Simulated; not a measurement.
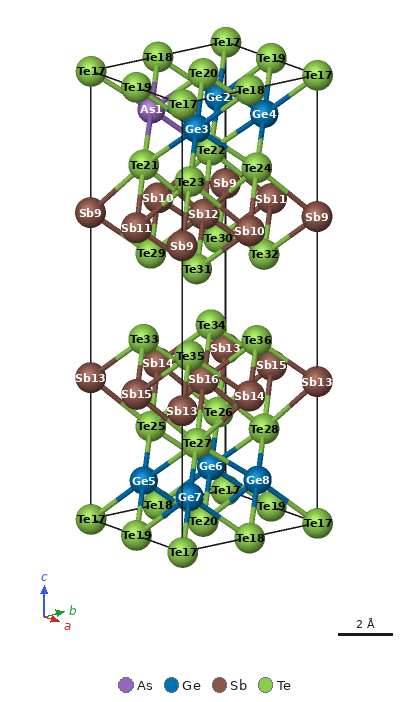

**Figure 1.** The structure (ball-and-stick view of the cell of the calculation, seen slightly off an axis; atoms are numbered from 1 in the order of the input). An atom can appear more than once, as a periodic image.

# Two runs on Ge$_{7}$Sb$_{8}$Te$_{20}$As

System: Ge$_{7}$Sb$_{8}$Te$_{20}$As (defect cell, 36 atoms in the cell).
Method of the first run: DFT PBE, scalar-relativistic, plane waves, PAW, spin-polarised.

The structure derives from a Materials Project entry. Text and figures count atoms from 1; the logs count them from 0 in places.

**The input, the first run**
```yaml
crystal:
  lattice:
    - [8.588129, 0.0, 0.0]
    - [-4.294064, 7.437538, 0.0]
    - [0.0, 0.0, 17.101346]
  atoms:
    - { symbol: As, position: [0.1693057988, 0.3359475399, 0.9045748365], spin: 0.2 }
    - { symbol: Ge, position: [0.1673875834, 0.8341667529, 0.8996558698] }
    - { symbol: Ge, position: [0.6664429482, 0.3326164275, 0.8986787877] }
    - { symbol: Ge, position: [0.6665623916, 0.8346015347, 0.8991199514] }
    - { symbol: Ge, position: [0.3336458331, 0.1677350728, 0.0994225551] }
    - { symbol: Ge, position: [0.3333994132, 0.6659374122, 0.0990394036] }
    - { symbol: Ge, position: [0.8343789367, 0.1672962086, 0.0999076211] }
    - { symbol: Ge, position: [0.8370933062, 0.6696303571, 0.1053453999] }
    - { symbol: Sb, position: [-0.0005937731, -0.0004006285, 0.6836755261] }
    - { symbol: Sb, position: [-0.0006269004, 0.5005574875, 0.684151343] }
    - { symbol: Sb, position: [0.5003237729, 0.0009202001, 0.6869876264] }
    - { symbol: Sb, position: [0.5003536814, 0.5005972699, 0.6842914249] }
    - { symbol: Sb, position: [0.0003863963, 0.000718746, 0.315382478] }
    - { symbol: Sb, position: [0.0003622031, 0.4999052796, 0.3158472738] }
    - { symbol: Sb, position: [0.501554793, 0.0013418579, 0.314986769] }
    - { symbol: Sb, position: [0.4994950215, 0.4998361649, 0.3159321168] }
    - { symbol: Te, position: [0.0008464217, 0.0028407294, -0.0011620879], spin: 0.2 }
    - { symbol: Te, position: [0.0012421989, 0.4987689793, -0.0012545985], spin: 0.2 }
    - { symbol: Te, position: [0.4996954216, 0.0002551604, 0.0001251046] }
    - { symbol: Te, position: [0.4955613859, 0.4983420254, -0.0015396105], spin: 0.2 }
    - { symbol: Te, position: [0.3314630733, 0.1685012082, 0.8037938544], spin: 0.2 }
    - { symbol: Te, position: [0.3315032007, 0.6640163334, 0.8038946072], spin: 0.2 }
    - { symbol: Te, position: [0.8360424021, 0.1684564167, 0.8037806841], spin: 0.2 }
    - { symbol: Te, position: [0.8329011738, 0.6668655239, 0.8019979481] }
    - { symbol: Te, position: [0.1663310377, 0.3335435576, 0.1975947178] }
    - { symbol: Te, position: [0.1661791312, 0.8334496284, 0.1963806352] }
    - { symbol: Te, position: [0.6666666876, 0.3342621217, 0.196264759] }
    - { symbol: Te, position: [0.6666048884, 0.8331314597, 0.1962336758] }
    - { symbol: Te, position: [0.1662177655, 0.3335595908, 0.5835165365] }
    - { symbol: Te, position: [0.1664768596, 0.8335468964, 0.5854564841] }
    - { symbol: Te, position: [0.6659822794, 0.3333954331, 0.5854371385] }
    - { symbol: Te, position: [0.6658504199, 0.8333179662, 0.5853563096] }
    - { symbol: Te, position: [0.332581351, 0.1670576225, 0.4147441111] }
    - { symbol: Te, position: [0.3328412526, 0.6665127126, 0.4147562374] }
    - { symbol: Te, position: [0.834293033, 0.1674128453, 0.4149357775] }
    - { symbol: Te, position: [0.8328672829, 0.6667895197, 0.4165186224] }
magnetization:
  spin_polarized: true
basis:
  ecutwfc: 420
  fft_grid_basis: typed
kpoints:
  mp_grid: { grid: [3, 3, 1] }
hamiltonian:
  xc: pbe
  pseudopotentials: { kind: paw }
scf:
  occupations: { method: gaussian, width: 0.05 }
output:
  forces: true
  stress: false
  eigenvalues: true
  bader: true
  write_density: true
  volumetric_format: npy
  populations: true
```

Launched with:
```bash
dft run input.yaml --threads 8 --pin off --max-ram 16384MiB --backend cpu --events-out ev --progress --plain --runs-dir out
```

Hardware: 8 threads of AMD EPYC (Zen 3), 32 GiB of memory available, shared host.

**Output, shortened to warnings, some set-up lines, iterations and results (the first run)**
```
WARN: the starting moments were not kept: the SCF closed with an absolute magnetisation of 1.0e-4 μB, where they sum to 1.4 μB in size (7 sites). That is at most 0.1 of that sum. Measured as dr2_m measures the in/out step, that magnetisation stands 1.1e-10 eV from none, at or under the dr2_threshold of 1.0e-7 eV: it is no larger than a step whose dr2_m would equal this threshold. The system may …
Basis set: ecut = 420 eV, 21351 PW (Γ), exchange–correlation on 120×120×240 points (8 copies of the dense FFT grid, shifted against one another)
Symmetry: 1 space group operations
k-points: 5 of 9 (time reversal used)
Initial density: superposition of atomic densities (chi_scale 0.1, normalization cell)
[...]
SCF iter   1: F=—  HF=-226399.916489 eV  |F-HF|=—  |Δ(HF+E_count)|=         —  Δρ=8.48e-3 (↑8.42e-3 ↓8.48e-3)  dr2=6.69e0  dr2_m=2.06e-1  M=0.126 μB ∫|m|=0.168 μB  β_m=0.30  …
SCF iter   2: F=—  HF=-226399.662719 eV  |F-HF|=—  |Δ(HF+E_count)|=   2.54e-1  Δρ=6.46e-3 (↑6.41e-3 ↓6.46e-3)  dr2=4.78e0  dr2_m=1.02e-1  M=0.095 μB ∫|m|=0.133 μB  β_m=0.30  …
SCF iter   3: F=—  HF=-226399.290490 eV  |F-HF|=—  |Δ(HF+E_count)|=   3.72e-1  Δρ=2.61e-3 (↑2.56e-3 ↓2.61e-3)  dr2=9.61e-1  dr2_m=5.10e-2  M=0.056 μB ∫|m|=0.100 μB  β_m=0.30  …
SCF iter   4: F=—  HF=-226399.273818 eV  |F-HF|=—  |Δ(HF+E_count)|=   1.67e-2  Δρ=1.77e-3 (↑1.66e-3 ↓1.77e-3)  dr2=3.38e-1  dr2_m=2.54e-2  M=0.045 μB ∫|m|=0.079 μB  β_m=0.30  …
SCF iter   5: F=—  HF=-226399.270213 eV  |F-HF|=—  |Δ(HF+E_count)|=   3.61e-3  Δρ=1.35e-3 (↑1.23e-3 ↓1.35e-3)  dr2=3.67e-2  dr2_m=1.27e-2  M=0.035 μB ∫|m|=0.063 μB  β_m=0.30  …
[... 8 lines ...]
SCF iter  14: F=—  HF=-226399.265941 eV  |F-HF|=—  |Δ(HF+E_count)|=   6.53e-7  Δρ=2.70e-6 (↑2.70e-6 ↓2.09e-6)  dr2=6.40e-7  dr2_m=1.37e-8  M=0.001 μB ∫|m|=0.001 μB  β_m=0.74  …
SCF iter  15: F=—  HF=-226399.265941 eV  |F-HF|=—  |Δ(HF+E_count)|=   3.55e-7  Δρ=1.02e-6 (↑1.02e-6 ↓9.43e-7)  dr2=5.16e-8  dr2_m=4.15e-9  M=0.000 μB ∫|m|=0.001 μB  β_m=0.87  …
SCF iter  16: F=—  HF=-226399.265942 eV  |F-HF|=—  |Δ(HF+E_count)|=   8.41e-8  Δρ=4.35e-7 (↑4.35e-7 ↓4.33e-7)  dr2=1.73e-8  dr2_m=5.68e-10  M=0.000 μB ∫|m|=0.000 μB  β_m=0.84 …
SCF iter  17: F=-226399.265942 eV  HF=-226399.265942 eV  |F-HF|=4.66e-10  |Δ(HF+E_count)|=   1.12e-8  Δρ=1.97e-7 (↑1.86e-7 ↓1.97e-7)  dr2=3.22e-9  dr2_m=9.36e-11  M=0.000 μB …
SCF 1 converged in 17 iterations: F = -226399.265942 eV  dr2 = 3.22e-9
WARN: the starting moments were not kept: the SCF closed with an absolute magnetisation of 1.0e-4 μB, where they sum to 1.4 μB in size (7 sites). That is at most 0.1 of that sum. Measured as dr2_m measures the in/out step, that magnetisation stands 1.1e-10 eV from none, at or under the …
SCF converged after 17 iterations
Magnetization: 0.0001 μB (276.5000 up, 276.5000 down)
Absolute magnetization: 0.0001 μB (∫|ρ↑−ρ↓|, with the PAW one-centre terms)
Spin contamination: 0.0000 ħ² per cell (⟨S²⟩ above its minimum at these occupations)
[...]
```

The second run used a changed input.

**The two runs side by side**

```tsv
quantity	the first run	the second run
outcome	converged	converged
free energy per atom (eV)	−6288.8685	−6289.1296
gap on the mesh (eV)	0.00	0.21
net moment of the cell (μB)	0.00	0.00
absolute moment of the cell (μB)	0.00	0.00
largest force (eV/Å)	0.042	0.246
SCF iterations	17	15
irreducible k-points	5	5
plane waves at Γ	21351	21351
wall time (shared host)	2.7 min	2.3 min
```

What was changed in the input?

The change (lines with − go, lines with + come):
```diff
+total_charge: 1
```

The total energies belong to different systems, so their difference says nothing on which is more stable or more accurate. A gap of 0.21 eV opens on the mesh, where the first run has none. The largest force goes from 0.042 to 0.246 eV/Å. A charged cell is computed with a uniform neutralising background, so its energy and pressure depend on the cell and aren't those of a real crystal. The SCF takes 15 iterations against 17.

**Output, shortened to warnings, some set-up lines, iterations and results (the second run)**
```
WARN: the starting moments were not kept: the SCF closed with an absolute magnetisation of 6.8e-5 μB, where they sum to 1.4 μB in size (7 sites). That is at most 0.1 of that sum. Measured as dr2_m measures the in/out step, that magnetisation stands 3.2e-11 eV from none, at or under the dr2_threshold of 1.0e-7 eV: it is no larger than a step whose dr2_m would equal this threshold. The system may …
Basis set: ecut = 420 eV, 21351 PW (Γ), exchange–correlation on 120×120×240 points (8 copies of the dense FFT grid, shifted against one another)
Symmetry: 1 space group operations
k-points: 5 of 9 (time reversal used)
Initial density: superposition of atomic densities (chi_scale 0.1, normalization cell)
[...]
SCF iter   1: F=—  HF=-226409.649578 eV  |F-HF|=—  |Δ(HF+E_count)|=         —  Δρ=9.23e-3 (↑8.24e-3 ↓9.23e-3)  dr2=1.21e1  dr2_m=2.07e-1  M=0.010 μB ∫|m|=0.144 μB  β_m=0.30  …
SCF iter   2: F=—  HF=-226408.853349 eV  |F-HF|=—  |Δ(HF+E_count)|=   7.96e-1  Δρ=6.50e-3 (↑6.16e-3 ↓6.50e-3)  dr2=2.58e0  dr2_m=1.03e-1  M=0.000 μB ∫|m|=0.118 μB  β_m=0.30  …
SCF iter   3: F=—  HF=-226408.685641 eV  |F-HF|=—  |Δ(HF+E_count)|=   1.68e-1  Δρ=4.71e-3 (↑4.40e-3 ↓4.71e-3)  dr2=9.58e-1  dr2_m=5.10e-2  M=0.000 μB ∫|m|=0.089 μB  β_m=0.30  …
SCF iter   4: F=—  HF=-226408.648732 eV  |F-HF|=—  |Δ(HF+E_count)|=   3.69e-2  Δρ=2.12e-3 (↑2.12e-3 ↓2.09e-3)  dr2=1.21e-1  dr2_m=2.53e-2  M=0.000 μB ∫|m|=0.069 μB  β_m=0.30  …
SCF iter   5: F=—  HF=-226408.656262 eV  |F-HF|=—  |Δ(HF+E_count)|=   7.53e-3  Δρ=1.27e-3 (↑1.25e-3 ↓1.27e-3)  dr2=2.40e-2  dr2_m=1.26e-2  M=0.000 μB ∫|m|=0.052 μB  β_m=0.30  …
[... 6 lines ...]
SCF iter  12: F=—  HF=-226408.664700 eV  |F-HF|=—  |Δ(HF+E_count)|=   1.35e-5  Δρ=6.86e-6 (↑6.74e-6 ↓6.86e-6)  dr2=4.27e-5  dr2_m=3.50e-9  M=-0.000 μB ∫|m|=0.000 μB  β_m=0.70 …
SCF iter  13: F=—  HF=-226408.664699 eV  |F-HF|=—  |Δ(HF+E_count)|=   9.00e-7  Δρ=2.26e-6 (↑2.19e-6 ↓2.26e-6)  dr2=1.12e-6  dr2_m=2.42e-9  M=0.000 μB ∫|m|=0.000 μB  β_m=0.64  …
SCF iter  14: F=—  HF=-226408.664699 eV  |F-HF|=—  |Δ(HF+E_count)|=   1.39e-7  Δρ=1.02e-6 (↑8.99e-7 ↓1.02e-6)  dr2=5.38e-8  dr2_m=3.01e-9  M=0.000 μB ∫|m|=0.000 μB  β_m=0.82  …
SCF iter  15: F=-226408.664699 eV  HF=-226408.664699 eV  |F-HF|=5.59e-9  |Δ(HF+E_count)|=   7.11e-8  Δρ=2.95e-7 (↑2.95e-7 ↓2.93e-7)  dr2=7.19e-9  dr2_m=2.11e-10  M=0.000 μB …
SCF 1 converged in 15 iterations: F = -226408.664699 eV  dr2 = 7.19e-9
WARN: the starting moments were not kept: the SCF closed with an absolute magnetisation of 6.8e-5 μB, where they sum to 1.4 μB in size (7 sites). That is at most 0.1 of that sum. Measured as dr2_m measures the in/out step, that magnetisation stands 3.2e-11 eV from none, at or under the …
SCF converged after 15 iterations
Magnetization: 0.0000 μB (276.0000 up, 276.0000 down)
Absolute magnetization: 0.0001 μB (∫|ρ↑−ρ↓|, with the PAW one-centre terms)
Spin contamination: 0.0000 ħ² per cell (⟨S²⟩ above its minimum at these occupations)
[...]
```

For both runs: Warnings: starting moments were lost or changed. For the second run: The cell is charged and computed with a neutralising background, so its energy and pressure depend on the cell and aren't those of a real crystal.
